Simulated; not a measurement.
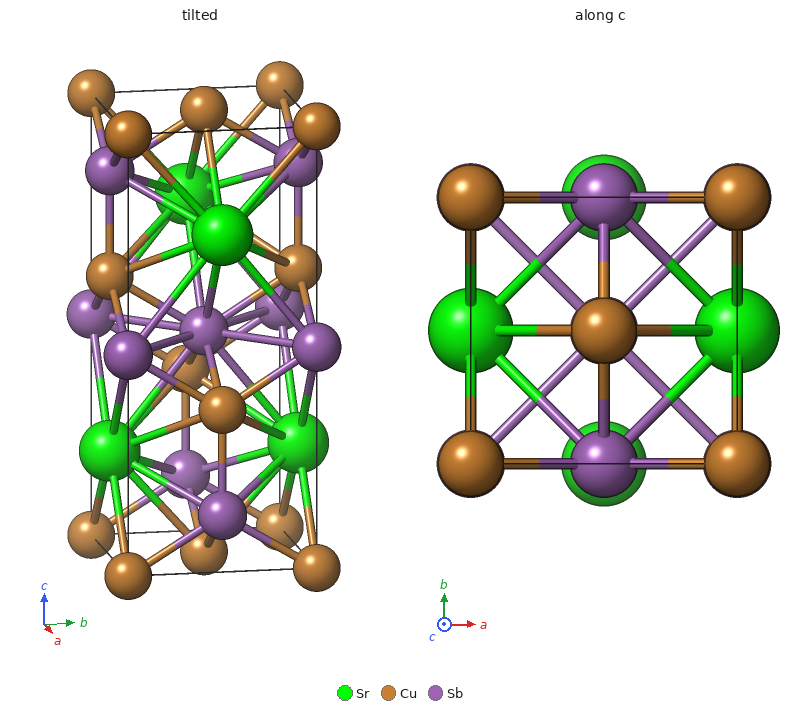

An orthographic ball-and-stick view of the structure, slightly off an axis and along the c axis. Atoms at the boundary of the conventional unit cell (the box) are drawn once for each face, edge or corner they touch. Cell: a = 4.52 Å, b = 4.52 Å, c = 10.65 Å, α = 90.00°, β = 90.00°, γ = 90.00°.

Origin of the cell: a structure listed in the Materials Project. Earlier steps of the study, as a rule a relaxation of our own, may have changed the cell and positions, so they can lie some per cent off the listed ones. It went into a calculation with the program.

**Describe the arrangement of the atoms.**

The formula is SrCu2Sb2. The symmetry is that of P4/nmm (No. 129), on a primitive tetragonal lattice. One cell contains 2 Sr, 4 Cu, 4 Sb, 10 atoms in all. Counting atoms within bonding range gives coordination numbers of Sr 17, Cu 8 to 9 (mean 8.5) and Sb 10 to 12 (mean 11.0).

Setup: DFT PBEsol, scalar-relativistic, plane waves, PAW; plane waves up to 420 eV, Brillouin-zone sampling on an 8×8×4 mesh, Gaussian smearing of 0.1 eV, no spin polarisation.

**Predict the gap.**

No gap: in this calculation bands cross the Fermi level.

**Predict the Bader charges.**

Sr +1.33 e; Cu -0.28 to -0.16 e; Sb -0.62 to -0.28 e.

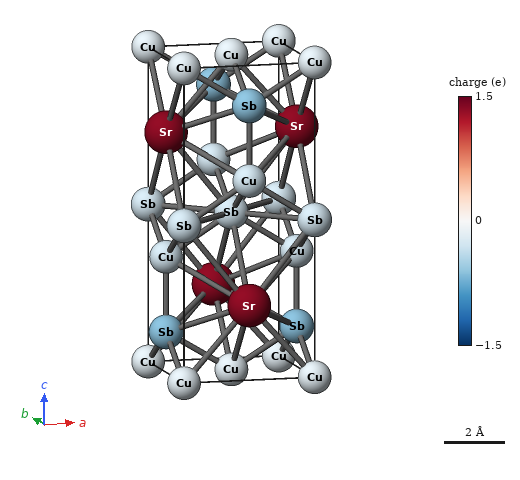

The atoms coloured by those charges. The run's cell of 10 atoms is drawn.

**Is the structure relaxed at this level of theory?**

Yes. All forces vanish to within 0.01 eV/Å. The pressure is 0.0 GPa, close to zero.

A run of the PBEsol single point behind this (10 atoms in its input) took 4.5 min on 2 threads of AMD EPYC 7R43 (Zen 3), with a peak memory of 1.8 GiB. Command: `dft run input.yaml --threads 2 --pin off --max-ram 5120MiB --backend cpu --events-out ev --progress --plain --runs-dir out`. The host was shared, so the time is rough. The program was a development build.
